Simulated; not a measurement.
System: TaS₂.

```cif
data_structure
_symmetry_space_group_name_H-M 'P 1'
_symmetry_Int_Tables_number 1
_cell_length_a 3.3355
_cell_length_b 3.3501
_cell_length_c 5.8601
_cell_angle_alpha 90.574
_cell_angle_beta 90.211
_cell_angle_gamma 119.569
_cell_volume 56.95
loop_
_atom_site_label
_atom_site_type_symbol
_atom_site_fract_x
_atom_site_fract_y
_atom_site_fract_z
_atom_site_occupancy
Ta1 Ta 0.00000 0.00000 0.00000 1
S1 S 0.66667 0.33333 0.75000 1
S2 S 0.33333 0.66667 0.25000 1
```

Space group P-1; changed on purpose from its base cell (equal xy, yz and zx shear strains of +1 %, PAW files); not relaxed (largest force 1.2 eV/Å); computed pressure about 9 GPa in this cell; computed without spin polarisation.

Level of theory: DFT, PBE, PAW with the program's default frozen-core files, scalar-relativistic.

### What can the converged valence pseudo-density and electron localisation function tell about the bonding?

Ta–S (2.42 Å): the density is about 0.57 e/Å³ at the midpoint; the ELF peaks at about 0.85 in the valence shell of S, 0.8 Å from its nucleus, and is about 0.40 at the midpoint.

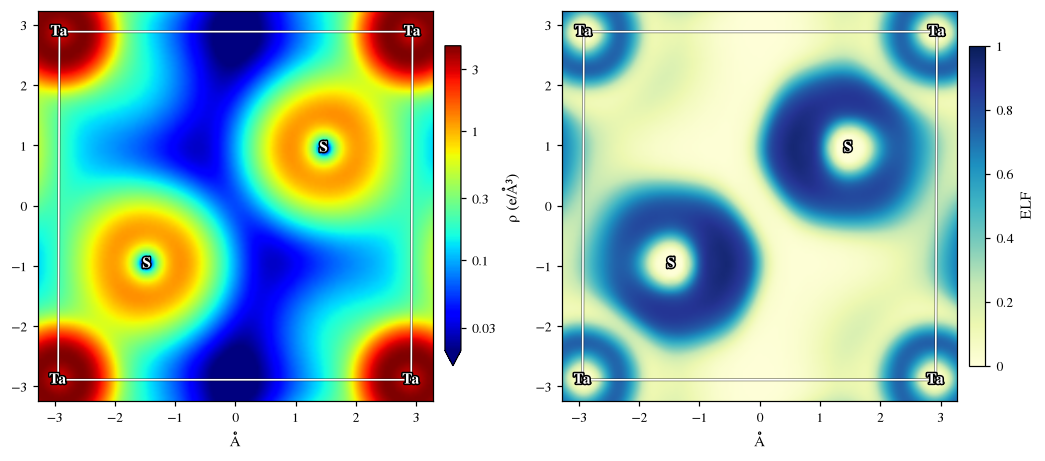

Computed valence pseudo-density and electron localisation function on the (110) plane of the conventional cell, in this order. 

Time and hardware: the run behind this (3 atoms in its input) took 14 s of wall time on one thread of Arm Neoverse V1, with a peak memory of 0.49 GiB. Launch command: `dft run input.yaml --threads 1 --pin off --max-ram 6144MiB --backend cpu --events-out ev --progress --plain --runs-dir out`. The host was shared, so the time is rough. The program was a development build.
